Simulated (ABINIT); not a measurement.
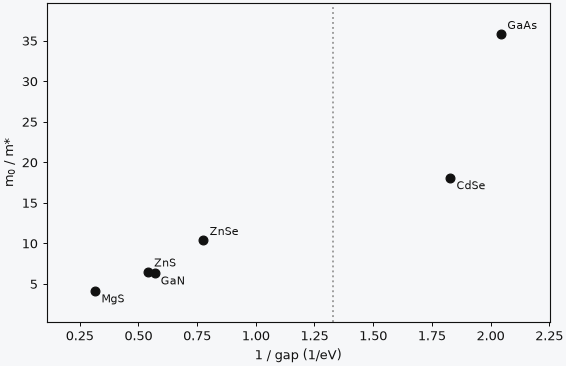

Inverse electron mass at the conduction-band bottom at Γ (harmonic mean of the principal masses, from density-functional perturbation theory in ABINIT) against the inverse direct gap on the same cell, functional and potentials, for zincblende compounds. No spin polarisation, no spin-orbit coupling; potentials: PseudoDojo NC SR LDA v0.4.1 standard, PseudoDojo NC SR PBE v0.4.1 standard and PseudoDojo NC SR PBEsol v0.4 stringent.

```
compound  functional  a (Å)  gap at Γ (eV)   m*/m0
    GaAs         LDA  5.601          0.489  0.0279
    CdSe         PBE  6.141          0.547   0.055
    ZnSe         PBE  5.668          1.287   0.096
     GaN         PBE  4.507          1.759   0.158
     ZnS         LDA  5.404          1.851   0.153
     MgS         LDA  5.666          3.166   0.243
```

### CdTe (PBEsol, a = 6.410 Å) has a gap of 0.753 eV (dotted line). Estimate its electron mass.

The two-band k·p rule m0/m* = 1 + Ep/Eg turns each pair into an energy Ep: GaAs 17.0, CdSe 9.3, ZnSe 12.1, GaN 9.4, ZnS 10.3 and MgS 9.9 eV, with a median of 10.1 eV. Ep varies from compound to compound, so the gap fixes the mass only roughly. With the median, m*/m0 = 1/(1 + 10.1/0.753) = 0.070. The run gives 0.060 (Ep = 11.7 eV), so the estimate is 15 % high.

This Ep is only what the two-band rule gives at this level of theory; tabulated Kane energies are larger. An understated gap makes such a mass too light. Spin-orbit coupling is left out, which matters for Te, Se and As. GaAs: the cell was built by a generator and isn't the measured one. The usual form of CdSe is wurtzite, though both occur. ZnSe: the cell was built from a pattern and not relaxed, so its bond lengths can be off. The usual form of GaN is wurtzite. The usual form of MgS is rocksalt.

Cost: 14 timed runs behind this (inputs of 2 atoms) needed 18 s to 5.7 min of wall time each (median 39 s), on 1 to 4 threads or MPI ranks of various AMD EPYC, Arm Neoverse and Intel Xeon processors. For example: LDA single point (3 runs), 19 to 43 s each on one thread; PBE single point (3 runs), 19 s to 2.3 min each on 1 to 4 threads or MPI ranks; PBEsol single point, 91 s on one thread. Launch command of the longest: `abinit run.abi > log 2>&1`. Each time covers all that its run computed. The hosts were shared with other jobs, which can slow a run.
